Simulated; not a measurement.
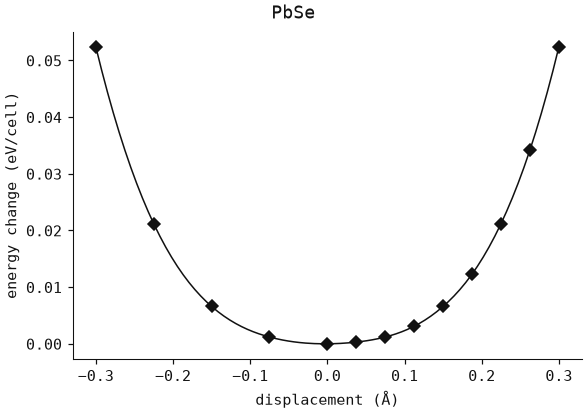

Plotted: energy change against displacement for PbSe, space group Cmcm (No. 63).

Starting cell:
```
CELL_PARAMETERS angstrom
2.15488 -6.13395 0.00000
2.15488 6.13395 0.00000
0.00000 0.00000 4.45049
ATOMIC_POSITIONS crystal
Pb 0.63176 0.36824 0.75000
Pb 0.36824 0.63176 0.25000
Se 0.86129 0.13871 0.75000
Se 0.13871 0.86129 0.25000
```

Computed with an electronic-structure code: all atoms of one element of a crystal moved along a line, all else fixed, by plane-wave density functional theory with PAW datasets, free energies less that of the undisturbed cell, pressure positive in compression; scalar-relativistic. Level: PBE with D3(BJ), no spin polarisation.

| setting | value |
| --- | --- |
| wave cutoff | 420 eV |
| k mesh | 8×8×6 |
| occupations | Gaussian |
| smearing width | 0.05 eV |
| k shift | (0, 0, 0) (mesh steps) |
| start | as given |
| moved element | Pb |
| direction | (0, 0, 1) (Cartesian unit vector) |

The points at displacement −0.225, −0.075, 0.15 and 0.3 follow from computed ones by symmetry.

From this curve and the settings, what does the calculation give for the force along the direction (sum over moved atoms), pressure and gap on the k mesh at the same points?

The force along the direction (sum over moved atoms) falls from 0.57 eV/Å at displacement −0.3000 Å to −0.57 eV/Å at 0.3000 Å, and changes sign near 0.000 Å. The pressure goes from 0.225 GPa at displacement −0.3000 Å to 0.225 GPa at 0.3000 Å, not monotonically, with a low of −0.942 GPa at 0.0000 Å, and changes sign near −0.267 Å and 0.270 Å. The gap on the k mesh stays open and runs from 1.179 eV at displacement −0.3000 Å to 1.179 eV at 0.3000 Å, with its least value, 1.085 eV, at 0.0000 Å.

```json
{"displacement (Å)": "-0.3000", "force along the direction (sum over moved atoms) (eV/Å)": "0.57", "pressure (GPa)": "0.225", "gap on the k mesh (eV)": "1.179"}
{"displacement (Å)": "-0.2250", "force along the direction (sum over moved atoms) (eV/Å)": "0.29", "pressure (GPa)": "-0.290", "gap on the k mesh (eV)": "1.153"}
{"displacement (Å)": "-0.1500", "force along the direction (sum over moved atoms) (eV/Å)": "0.12", "pressure (GPa)": "-0.654", "gap on the k mesh (eV)": "1.127"}
{"displacement (Å)": "-0.0750", "force along the direction (sum over moved atoms) (eV/Å)": "0.04", "pressure (GPa)": "-0.870", "gap on the k mesh (eV)": "1.096"}
{"displacement (Å)": "0.0000", "force along the direction (sum over moved atoms) (eV/Å)": "0.00", "pressure (GPa)": "-0.942", "gap on the k mesh (eV)": "1.085"}
{"displacement (Å)": "0.0375", "force along the direction (sum over moved atoms) (eV/Å)": "-0.01", "pressure (GPa)": "-0.924", "gap on the k mesh (eV)": "1.088"}
{"displacement (Å)": "0.0750", "force along the direction (sum over moved atoms) (eV/Å)": "-0.04", "pressure (GPa)": "-0.870", "gap on the k mesh (eV)": "1.096"}
{"displacement (Å)": "0.1125", "force along the direction (sum over moved atoms) (eV/Å)": "-0.07", "pressure (GPa)": "-0.780", "gap on the k mesh (eV)": "1.109"}
{"displacement (Å)": "0.1500", "force along the direction (sum over moved atoms) (eV/Å)": "-0.12", "pressure (GPa)": "-0.654", "gap on the k mesh (eV)": "1.127"}
{"displacement (Å)": "0.1875", "force along the direction (sum over moved atoms) (eV/Å)": "-0.19", "pressure (GPa)": "-0.491", "gap on the k mesh (eV)": "1.143"}
{"displacement (Å)": "0.2250", "force along the direction (sum over moved atoms) (eV/Å)": "-0.29", "pressure (GPa)": "-0.290", "gap on the k mesh (eV)": "1.153"}
{"displacement (Å)": "0.2625", "force along the direction (sum over moved atoms) (eV/Å)": "-0.41", "pressure (GPa)": "-0.052", "gap on the k mesh (eV)": "1.165"}
{"displacement (Å)": "0.3000", "force along the direction (sum over moved atoms) (eV/Å)": "-0.57", "pressure (GPa)": "0.225", "gap on the k mesh (eV)": "1.179"}
```

Caveats: reference crystal is not relaxed.

Timing: 9 of the runs behind this (PBE+D3(BJ) single point; inputs of 4 atoms) took 5.3 to 9.2 s of wall time each (median 9 s), on one thread (processor not recorded). The program was a development build.
